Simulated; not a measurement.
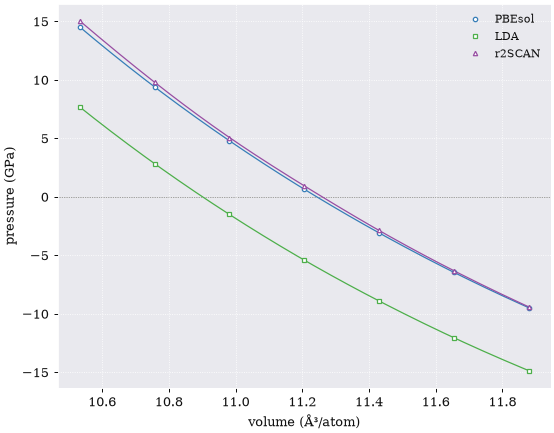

How it was computed, with an electronic-structure code: plane-wave DFT, collinear spins; energies at scaled volumes of the given cell, shape and fractions fixed, counted from the fit's minimum, third-order Birch-Murnaghan fit. All runs: collinear spin.

- k mesh: 9×9×9
- occupations: Fermi–Dirac
- smearing width: 0.05 eV
- potentials: built-in PAW

Pressure against volume, with one curve for each functional, for AlCo (space group Pm-3m).

Settings that differ: PBEsol: density cutoff 1680 eV, wave cutoff 420 eV; LDA: density cutoff 1680 eV, wave cutoff 420 eV; r2SCAN: density cutoff 2000 eV, wave cutoff 500 eV.

The fitted equilibrium volumes, smallest first, are LDA 10.901, PBEsol 11.243, r2SCAN 11.257 Å³/atom. The fitted bulk moduli, smallest first, are PBEsol 193.7, r2SCAN 195.5, LDA 207.9 GPa. For PBEsol, the pressure falls from 14.52 GPa at volume 10.53 Å³/atom to −9.46 GPa at 11.88 Å³/atom, and changes sign near 11.25 Å³/atom. For LDA, the pressure falls from 7.68 GPa at volume 10.53 Å³/atom to −14.84 GPa at 11.88 Å³/atom, and changes sign near 10.90 Å³/atom. For r2SCAN, the pressure falls from 15.04 GPa at volume 10.53 Å³/atom to −9.39 GPa at 11.88 Å³/atom, and changes sign near 11.26 Å³/atom.

Limits of the calculation: state may lie high (r2SCAN).

Timing: 24 timed runs behind this (inputs of 2 atoms) took 2 to 67 s of wall time each (median 2.8 s), on 1 to 2 threads of AMD EPYC (Zen 3) or Intel Xeon at 2.3 GHz. Among them: PBEsol single point (7 runs), 2.2 to 2.8 s each on 2 threads; r2SCAN equation of state, 67 s on 2 threads. Each time covers all that its run computed. The hosts were shared, so the times are rough. The program was a development build.
